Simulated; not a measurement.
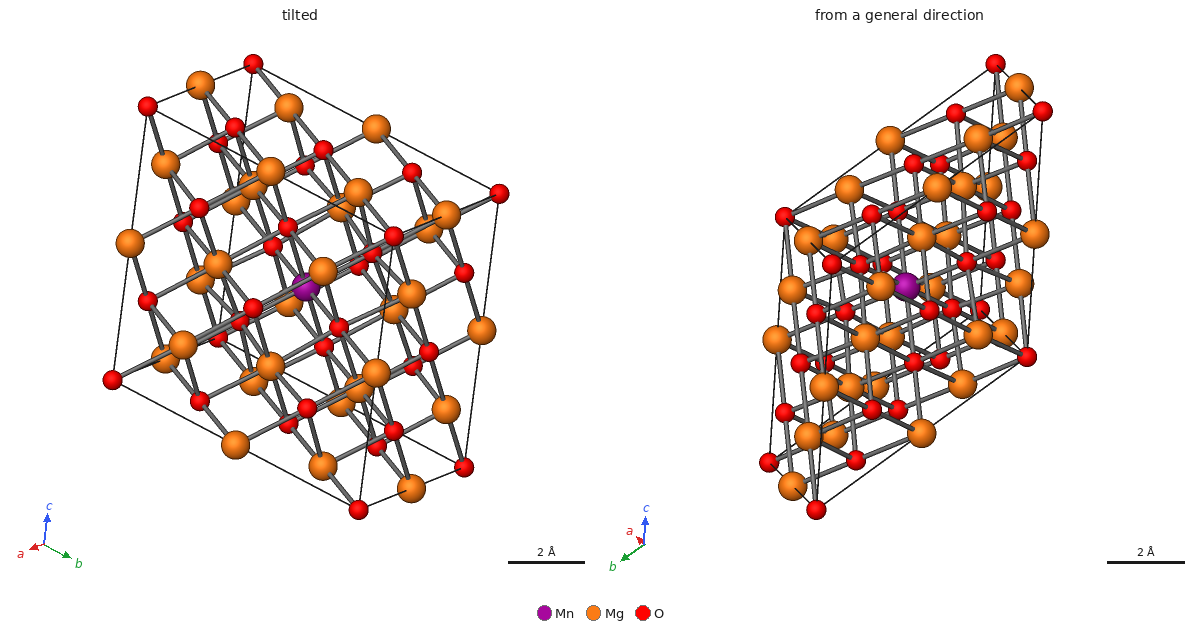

An orthographic ball-and-stick view of the structure, slightly off an axis and from a general direction. One supercell is framed, with atoms on its boundary repeated. The host is MgO, in a cell of 32 sites, and the cell carries a charge of +1.

**Describe the defect.**

Manganese on a magnesium site (a substitutional impurity). It is bonded to six O in a distorted octahedral arrangement at about 2.0 to 2.2 Å.

All computed values are from DFT PBE, scalar-relativistic, plane waves, PAW. Settings: plane waves up to 420 eV, a 2×2×2 k-point grid, Gaussian smearing of 0.01 eV, collinear spins.

**Does the calculation give a net moment?**

Yes, 4.0 μB in the cell.

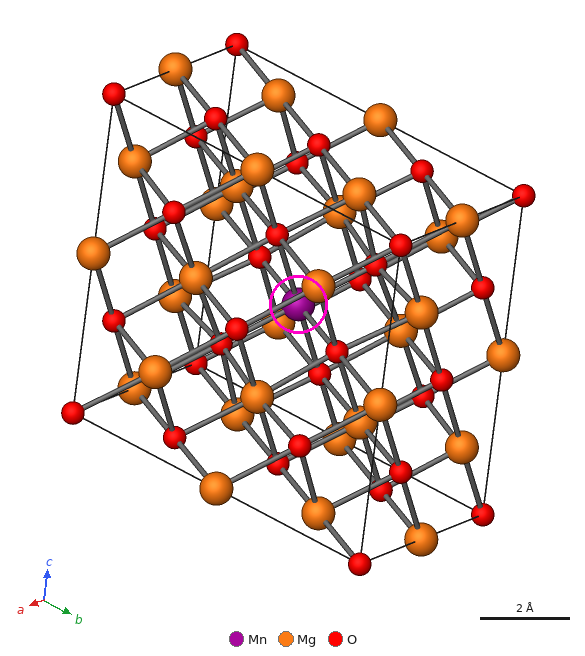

The same cell with a ring at the defect's site.

The atoms were relaxed in the host's cell with the program, DFT PBE, scalar-relativistic, plane waves, PAW.

The PBE relaxation behind this (32 atoms in its input) needed 60 s on 4 threads of Arm Neoverse V1, with a peak memory of 1.3 GiB. The machine was shared, so the time is rough. The program was a development build.
